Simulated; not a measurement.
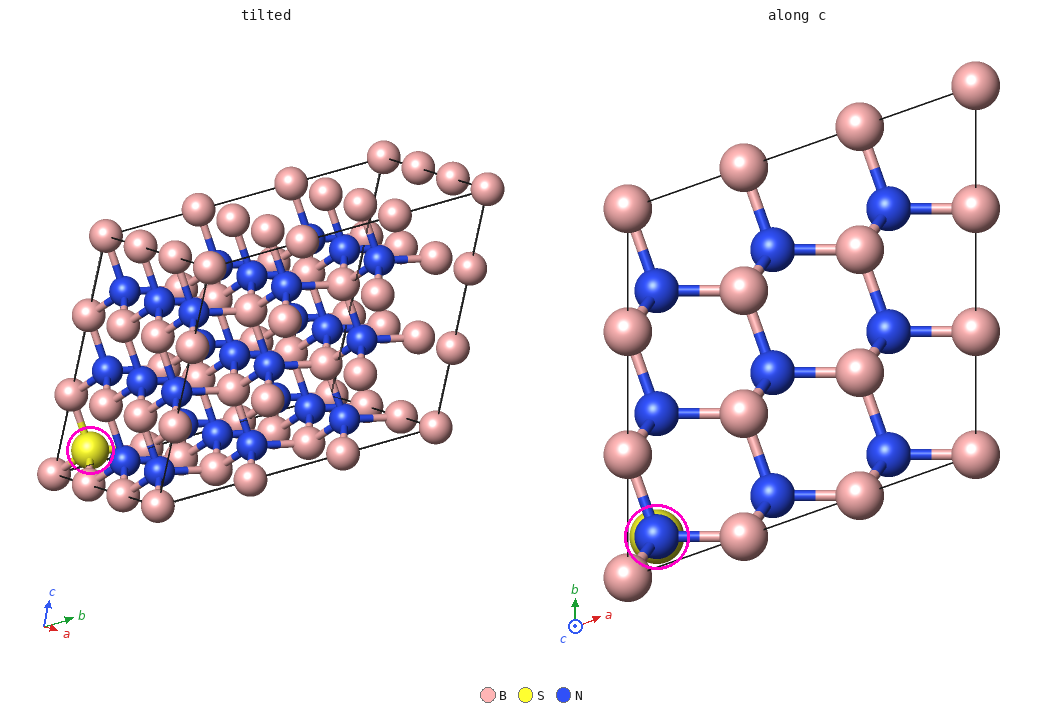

The crystal in a ball-and-stick representation, seen slightly off an axis and along the c axis. One simulation cell is outlined, and atoms on its boundary appear in each equivalent place.

Size of the cell: a = 7.67 Å, b = 7.67 Å, c = 7.67 Å, α = 60.00°, β = 60.00°, γ = 60.00°.

The composition is B27SN26.

Give the crystal system and centring.

Answer. Face-centred cubic.

Identify the circled atom and its coordination.

Answer. It is the only sulfur atom in the cell, bonded to four B in a tetrahedral arrangement at about 1.6 Å.

How many neighbours does N have, and of what kind?

Answer. Each N has four B in a tetrahedral arrangement at about 1.6 Å.

How do the bonded atoms link up through the crystal?

Answer. The bonds build a three-dimensional framework.

The structure was taken from a structure as deposited in the Crystallography Open Database, repeated into a supercell with a point defect put in. Earlier steps of the study may have refined or changed the cell and positions. The program was used for an electronic-structure calculation on it.

At this level of theory the cell isn't at rest (compressed, at 18 GPa and force components up to 6.2 eV/Å), so its distances can differ from those at equilibrium, the more so the softer the solid.

The run behind this (54 atoms in its input) took 1.8 min of wall time on one thread of Arm Neoverse V2. Launch command: `dft run input.yaml --threads 1 --pin off --max-ram 3072MiB --backend cpu --events-out ev --progress --plain --runs-dir out`. The host was shared, and the program was a development build.
